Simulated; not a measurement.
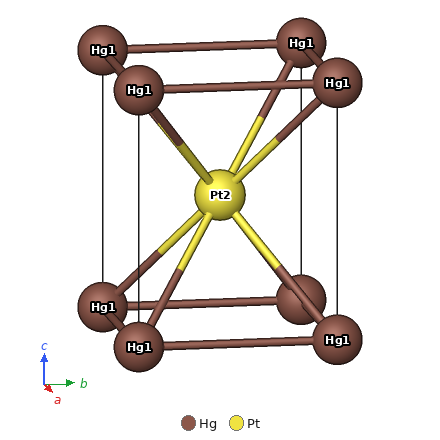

The system is HgPt (P4/mmm, No. 123; 2 atoms in the cell); the picture shows the reference structure. The energy is mapped over two homogeneous strains (x along [1 0 0], y along [0 1 0], z along [0 0 1] of the conventional cell). The first coordinate is: engineering shear strain xz; the second: engineering shear strain yz. Nothing is relaxed (symmetry fixes all fractional coordinates). The grid has 7 × 7 points; 10 points were computed and 39 follow by symmetry. Points are written as (first, second). Energies: meV/atom, counted from the lowest grid point. All numbers below come from an electronic-structure code, DFT LDA, scalar-relativistic, plane waves, PAW. Settings: cutoff 420 eV, k-mesh 16×16×12 in the order of the run's cell vectors, gaussian smearing 0.15 eV, no spin polarisation.

Its coordinates:

```
CELL_PARAMETERS angstrom
2.95303 0.00000 0.00000
0.00000 2.95303 0.00000
0.00000 0.00000 3.83861
ATOMIC_POSITIONS crystal
Hg 0.00000 0.00000 0.00000
Pt 0.50000 0.50000 0.50000
```

The input of one point:

```yaml
crystal:
  lattice:
    - [2.9530327873, 0.0, 0.0]
    - [0.0, 2.9530327873, 0.0]
    - [0.0, 0.0, 3.838614111]
  atoms:
    - { symbol: Hg, position: [0.0, 0.0, 0.0] }
    - { symbol: Pt, position: [0.5, 0.5, 0.5] }
basis:
  ecutwfc: 420
kpoints:
  mp_grid: { grid: [16, 16, 12] }
hamiltonian:
  xc: lda
scf:
  occupations: { method: gaussian, width: 0.15 }
output:
  forces: true
  stress: true
  eigenvalues: true
```

Range: engineering shear strain xz from −8.0 to 8.0 %; engineering shear strain yz from −8.0 to 8.0 %.

Question: What will the energy surface look like?

Answer: The lowest grid point is at (0.0 %, 0.0 %). No other kind of well shows on this grid. The highest grid point, (−8.0 %, −8.0 %), lies 38.5 meV/atom above the lowest. Round the minimum the contours are nearly round: the two directions are equally stiff and uncoupled.

```
second ↓, first →  −8.0  −5.3  −2.7   0.0   2.7   5.3   8.0
              8.0  38.5  26.6  19.4  16.9  19.4  26.6  38.5
              5.3  26.6  15.9   9.3   7.1   9.3  15.9  26.6
              2.7  19.4   9.3   3.6   1.7   3.6   9.3  19.4
              0.0  16.9   7.1   1.7   0.0   1.7   7.1  16.9
             −2.7  19.4   9.3   3.6   1.7   3.6   9.3  19.4
             −5.3  26.6  15.9   9.3   7.1   9.3  15.9  26.6
             −8.0  38.5  26.6  19.4  16.9  19.4  26.6  38.5
```

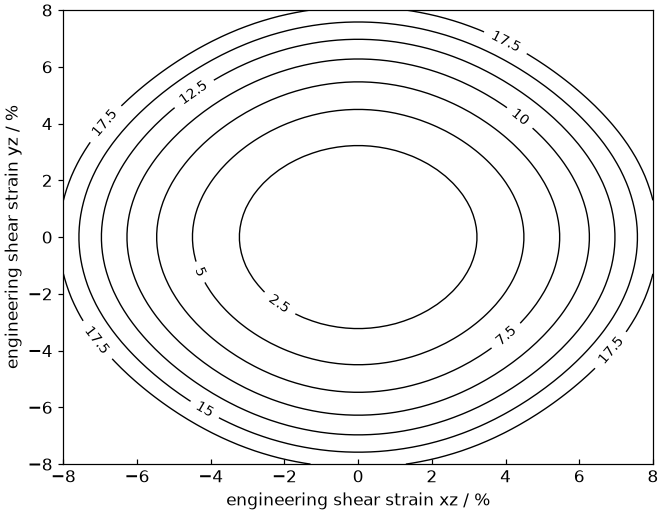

In the figure: contour lines labelled in meV/atom (none above 17.5). Between grid points the surface is interpolated.

The whole map (10 points run) took 4.7 min on 1 thread of Arm Neoverse V2 (shared host).
